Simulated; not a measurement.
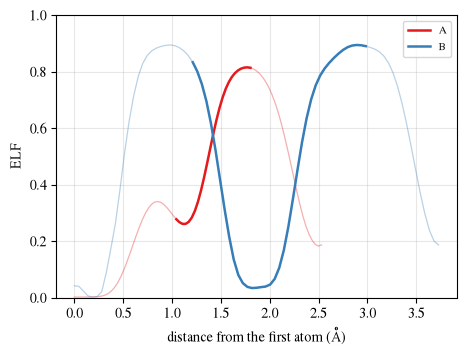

Figure 1: Cs2PbCl6. ELF along straight lines between neighbouring atoms. Thin, pale parts lie inside the atomic spheres.

Space group Fm-3m.

Method: DFT, PAW plane waves, PBEsol.

Core electrons are frozen (PAW), and the valence fields are smoothed inside the atomic spheres.

Which curve belongs to which contact (Cs–Cl and Pb–Cl)? The first atom named is at distance zero.

Curve A: Pb–Cl (2.53 Å): the ELF peaks at about 0.80 in the valence shell of Cl, 0.8 Å from its nucleus, and drops to about 0.25 between the two atoms. Curve B: Cs–Cl (3.73 Å): the ELF is about 0.05 at the midpoint (an ionic contact with no shared pair).

Cost: the run behind this (9 atoms in its input) took 94 s on one thread (processor not recorded). The program was a development build.
